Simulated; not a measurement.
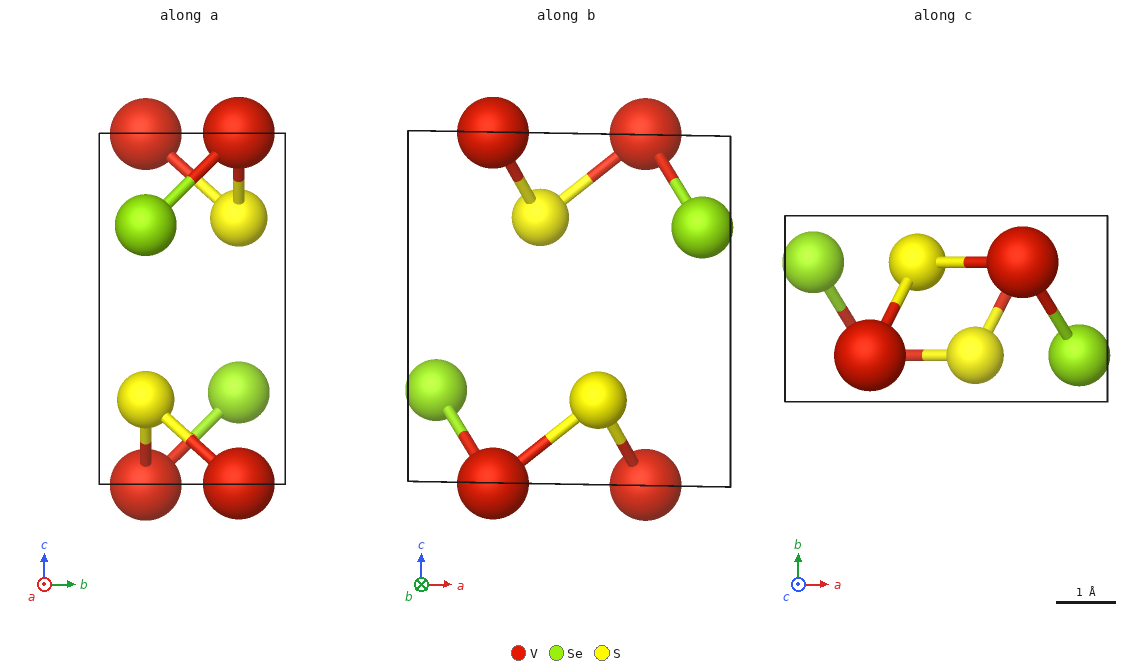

We look at a ball-and-stick model of the crystal along the a axis, along the b axis and along the c axis. The parallelepiped is the conventional unit cell.

Unit-cell dimensions: a = 5.55 Å, b = 3.20 Å, c = 6.03 Å, α = 90.00°, β = 91.01°, γ = 90.00°.

> Formula?

VSeS. The cell holds 2 V, 2 Se, 2 S, counting shared atoms by their share.

> Space group?

P2_1/m (No. 11), with V on 2e, Se on 2e and S on 2e.

> In how many dimensions do the bonds extend?

The contacts within bonding distance build VSeS layers parallel to (001).

Starting structure: a structure listed in the Materials Project, with elements exchanged, so it need not be a known form of the compound. Atoms and cell were optimised with DFT PBEsol, scalar-relativistic, plane waves, PAW.

Timing: the PBEsol cell relaxation behind this (6 atoms in its input) needed 2.5 min of wall time on one thread (processor not recorded). The program was a development build.
